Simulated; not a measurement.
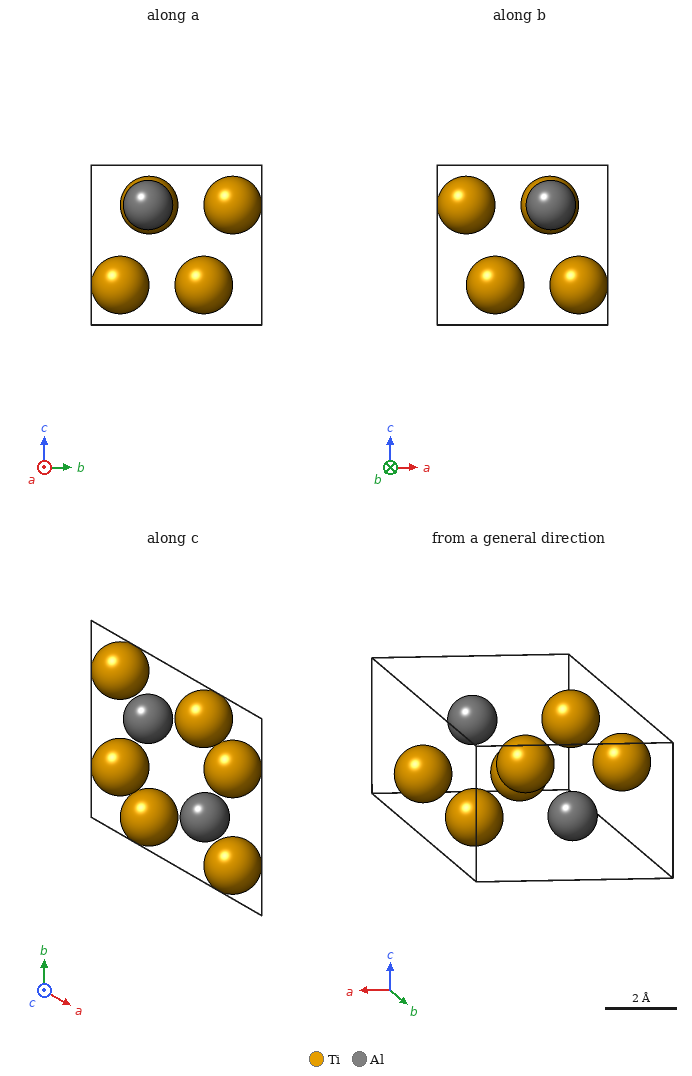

The figure gives a spheres-only picture of the atoms, viewed along the a axis, along the b axis, along the c axis and from a general direction. The conventional unit cell is outlined; an atom on or near a face, edge or corner is repeated at each equivalent position.

Edges and angles: a = 5.569 Å, b = 5.569 Å, c = 4.524 Å, α = 90.00°, β = 90.00°, γ = 120.00°.

### What is the formula unit?

Ti$_{3}$Al. The cell holds 6 Ti, 2 Al, counting shared atoms by their share.

### State the space group and its number.

P6_3/mmc (No. 194), with Ti on 6h and Al on 2c.

It derives from a structure based on an entry of the Crystallography Open Database. It was relaxed at fixed volume with DFT PBE, scalar-relativistic, plane waves, PAW.

At this level of theory the cell isn't at rest (compressed, at 13 GPa), so its distances can differ from those at equilibrium, the more so the softer the solid.

Timing: the PBE fixed-volume relaxation behind this (8 atoms in its input) took 18 s of wall time on 2 threads of Arm Neoverse V2, with a peak memory of 0.5 GiB. The host was shared, and the program was a development build.
